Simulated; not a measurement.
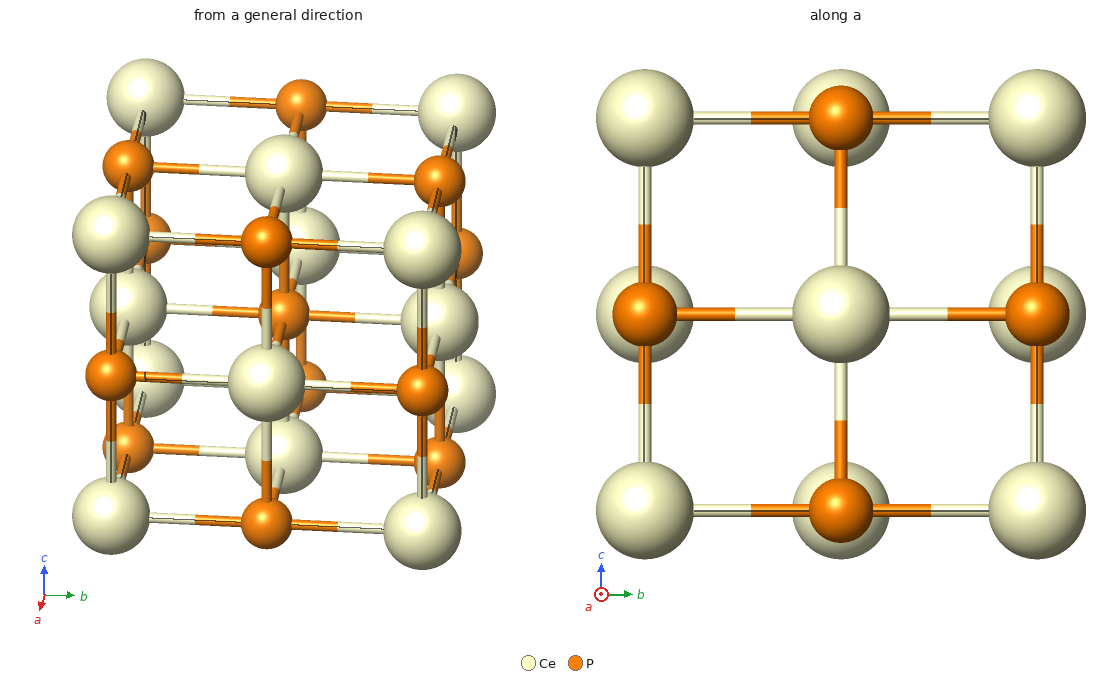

Structure drawing (ball-and-stick), viewed from a general direction and along the a axis. The edges of the conventional unit cell are marked.

Contacts drawn as bonds: Ce–P up to 3.79 Å (cut-off distances).

Determine the stoichiometry.

CeP. The cell holds 4 Ce, 4 P, counting shared atoms by their share.

Lattice type?

Face-centred cubic.

Determine the space group.

Fm-3m (No. 225), with Ce on 4a and P on 4b.

Identify the structure type.

Rock salt (NaCl type).

What lies around P?

Each P has six Ce in an octahedral arrangement.

How far does the bonding extend?

The bonds build a three-dimensional framework.

The structure comes from a structure as deposited in the Crystallography Open Database. The cell was then strained or its atoms displaced on purpose. A calculation with the program used it as input.

At this level of theory the cell isn't at rest (stretched, at -6 GPa), so its distances can differ from those at equilibrium, the more so the softer the solid.

Cost: a run of the calculation behind this (2 atoms in its input) took 30 s of wall time on one thread (processor not recorded). The program was a development build.
